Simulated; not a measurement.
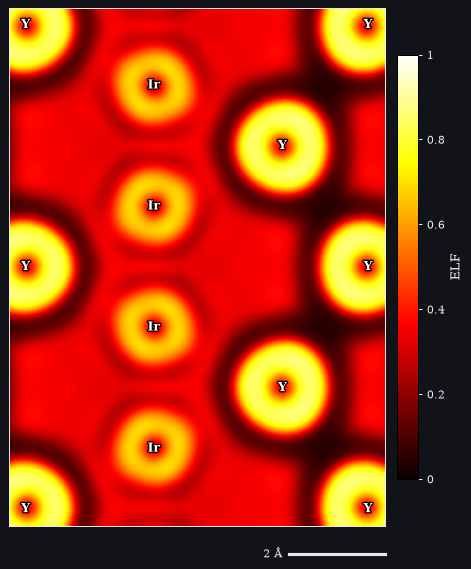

The picture shows: YIr$_{2}$. ELF on the (101) plane of the conventional cell.

Space group Fd-3m; changed on purpose from its base cell (volume × 0.88); computed pressure about 37 GPa in this cell; computed without spin polarisation.

These are results of DFT PBEsol, scalar-relativistic, plane waves, PAW, not measurements.

The calculation's input:

```
crystal:
  lattice:
    - [0.0, 3.5902860265, 3.5902860265]
    - [3.5902860265, 0.0, 3.5902860265]
    - [3.5902860265, 3.5902860265, 0.0]
  atoms:
    - { symbol: "Y", position: [0.5, 0.5, 0.5] }
    - { symbol: "Y", position: [0.75, 0.75, 0.75] }
    - { symbol: Ir, position: [0.125, 0.125, 0.125] }
    - { symbol: Ir, position: [0.625, 0.125, 0.125] }
    - { symbol: Ir, position: [0.125, 0.125, 0.625] }
    - { symbol: Ir, position: [0.125, 0.625, 0.125] }
basis:
  ecutwfc: 420
kpoints:
  mp_grid: { grid: [8, 8, 8] }
hamiltonian:
  xc: pbesol
scf:
  occupations: { method: gaussian, width: 0.1 }
output:
  forces: true
  stress: true
  eigenvalues: true
  write_density: true
  write_potential: true
  elf: true
  volumetric_format: npy
```

Command:

```sh
dft run input.yaml --threads 1 --pin off --max-ram 2560MiB --backend cpu --events-out ev --progress --plain --runs-dir out
```

Below, planes, directions and counts refer to the conventional cell (a = 7.18 Å, b = 7.18 Å, c = 7.18 Å, α = 90.00°, β = 90.00°, γ = 90.00°).

Question: Interpret the plot.

Answer: The section cuts through Y and Ir sites.
Ir–Ir (2.54 Å): the ELF is about 0.35 at the midpoint.
Y–Ir (2.98 Å): the ELF is about 0.25 at the midpoint (no shared electron pair shows on this line).
Y–Y (3.11 Å): the ELF is about 0.05 at the midpoint (no localised pair shows between them).
The features right at Y and Ir lie inside the PAW spheres, where the map follows smoothed inner orbitals and isn't to be read closely.

Question: Metal or insulator at this level of theory?

Answer: It has no gap at the Fermi level in this calculation.

The PBEsol single point behind this (6 atoms in its input) needed 9.6 s of wall time on one thread of Arm Neoverse V1, with a peak memory of 0.42 GiB. The host was shared, and the program was a development build.
